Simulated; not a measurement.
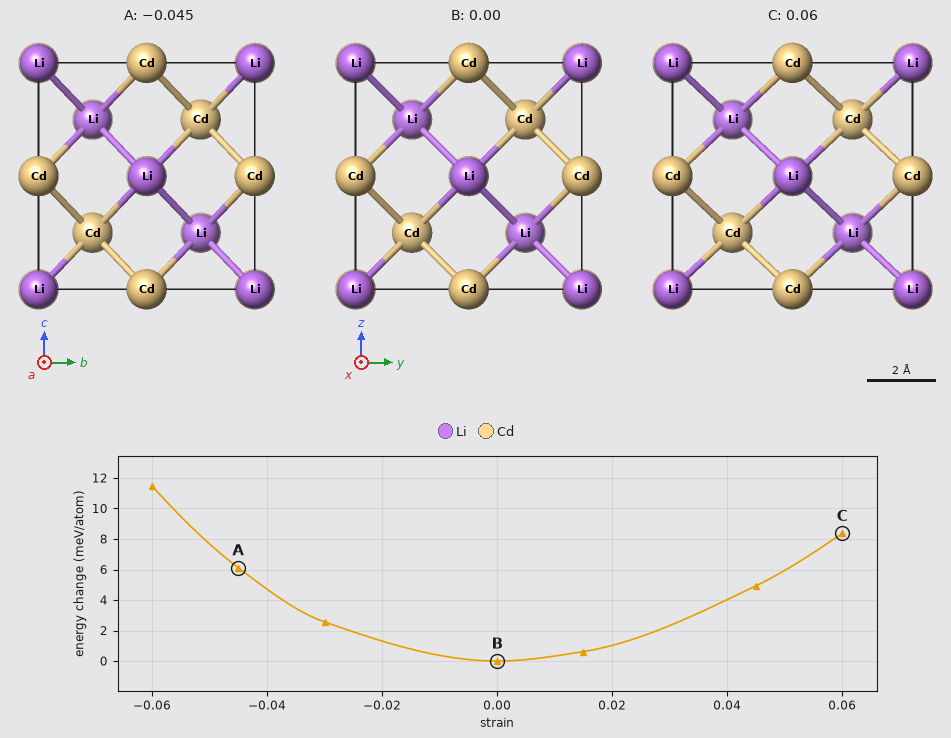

Energy scan for crystalline LiCd (Fd-3m), in which the cell is strained along y alone, with the atoms kept at their fractional coordinates. x, y and z are the Cartesian axes of the input. The lettered frames are marked on the plot. The picture is a ball-and-stick view of the conventional cell (4 times the calculation's cell), seen along the a axis. Lengths and directions refer to the drawn axes.

Computed with an electronic-structure code, DFT r2SCAN, scalar-relativistic, plane waves, PAW. Set-up: plane-wave cutoff 500 eV; k-point mesh 12 × 12 × 12; occupations gaussian; smearing width 0.15 eV; no spin polarisation. Energies (free energies at the smearing named) are counted from the relaxed crystal.

Describe the profile.

The lowest computed point lies at the strain 0.00 (0.0 meV/atom). At the ends of the scan the energy is 11.5 meV/atom (−0.06) and 8.4 meV/atom (0.06). The distortion takes the space group from Fd-3m to I4_1/amd. At the strain −0.06 the cell of the drawing goes b 6.671 → 6.271 Å.

Run times: 7 of the runs behind this (r2SCAN single point; inputs of 4 atoms) took 14 to 41 s of wall time each (median 33 s), on one thread of Arm Neoverse V2. The hosts were shared with other jobs. The program was a development build.
